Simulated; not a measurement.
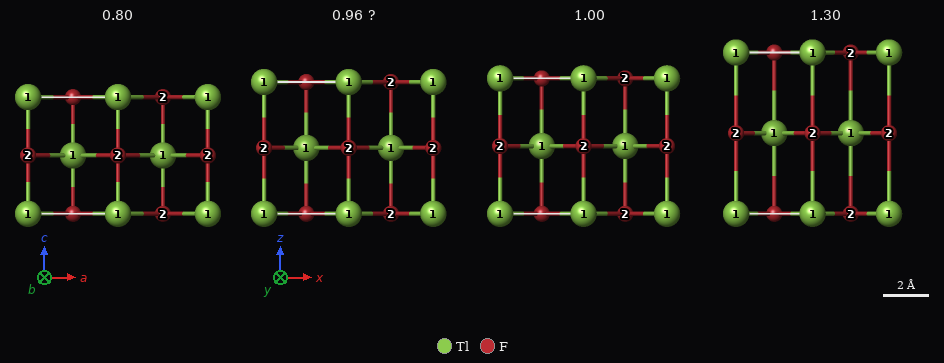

Energy scan for a crystal of TlF (I4/mmm), in which the ratio of the cell's length along z to its lengths across, counted as 1 for the reference, is changed at fixed volume (a c/a path), with the atoms kept at their fractional coordinates. x, y and z are the Cartesian axes of the input. A ball-and-stick model of the conventional cell (2 times the calculation's cell), repeated 2 × 2 × 1 with one cell outlined, seen along the b axis. Lengths and directions refer to the drawn axes.

All numbers below come from DFT LDA, scalar-relativistic, plane waves, PAW. (plane-wave cutoff 420 eV; k-point mesh 12 × 12 × 12; occupations gaussian; smearing width 0.05 eV; no spin polarisation). Energies (free energies at the smearing named) are counted from the cell as listed in its source, which wasn't relaxed.

```
axial ratio over its reference value  ΔE (meV/atom)
                                0.80           −8.8
                                0.85          −18.8
                                0.92          −16.4
                                0.96              ?
                                1.00            0.0
                                1.05           16.4
                                1.10           37.9
                                1.20           98.4
                                1.30          187.2
```

### One row is withheld. What is its energy?

A straight line between the two neighbours gives −8.2 meV/atom. A cubic through the four nearest rows (0.85, 0.92, 1.00, 1.05) gives, with Lagrange weights, (−0.0686)(−18.8) + (0.5440)(−16.4) + (0.6600)(0.0) + (−0.1354)(16.4) = −9.9 meV/atom. The calculation gives −9.8 meV/atom, so the cubic is 0.1 meV/atom too low and the straight line 1.6 meV/atom too high, as the curve bends upwards here.

The whole profile:

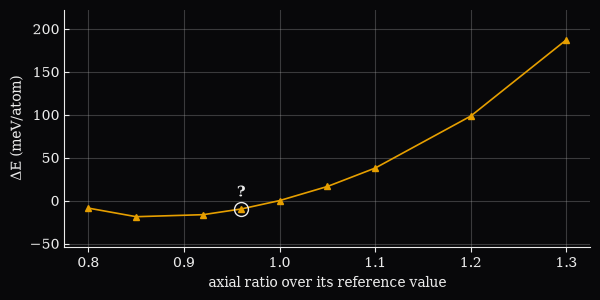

Cost: 9 of the runs behind this (LDA single point; inputs of 2 atoms) needed 3.9 to 5.6 s of wall time each (median 4.3 s), on one thread of Arm Neoverse V2. Launch command: `dft run input.yaml --threads 1 --pin off --max-ram 2560MiB --backend cpu --events-out ev --progress --plain --runs-dir out`. The hosts were shared with other jobs. The program was a development build.
